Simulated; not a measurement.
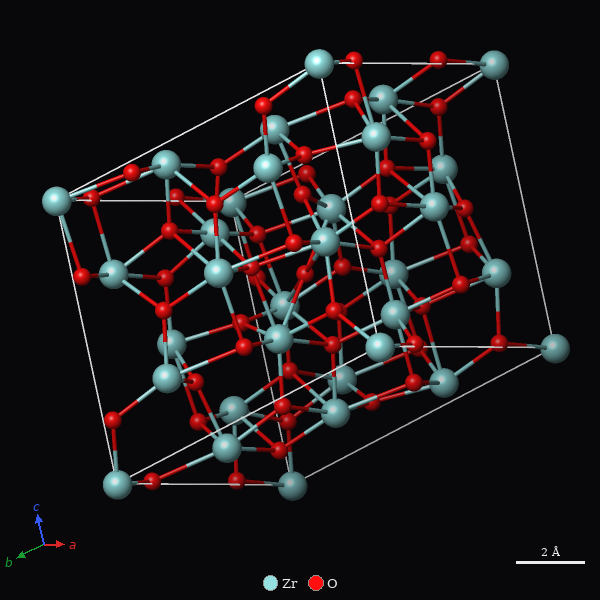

Shown here is a ball-and-stick view of the crystal, taken from a general direction. Thin lines show the supercell, with boundary atoms drawn in all their periodic places. The host is ZrO2, in a cell of 48 sites, and the cell is neutral.

Where does the cell differ from the host, and how?

An interstitial oxygen atom. It is bonded to four Zr in a square planar arrangement at about 2.4 Å. Some metal-metal contacts may not be counted.

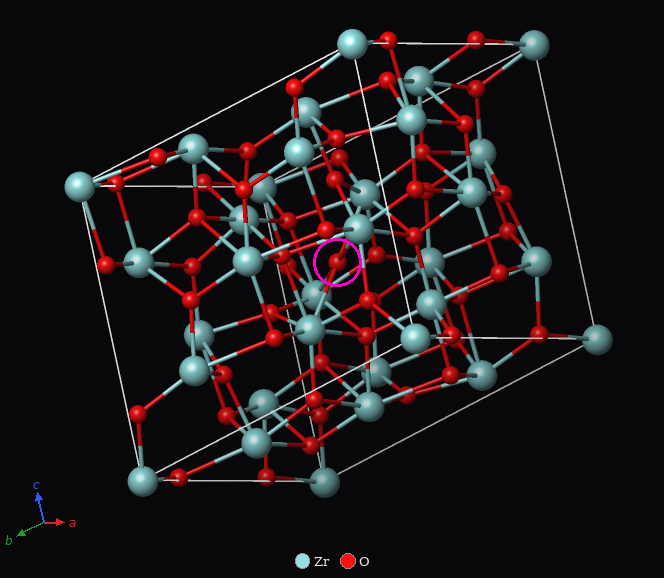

The same cell with a ring at the defect's site.

The atoms were relaxed in the host's cell with the program, DFT PBE, scalar-relativistic, plane waves, PAW.

A run of the PBE relaxation behind this took 1.9 min of wall time on 4 threads of Intel Xeon Platinum 8581C (Emerald Rapids). Shared machine; development build.
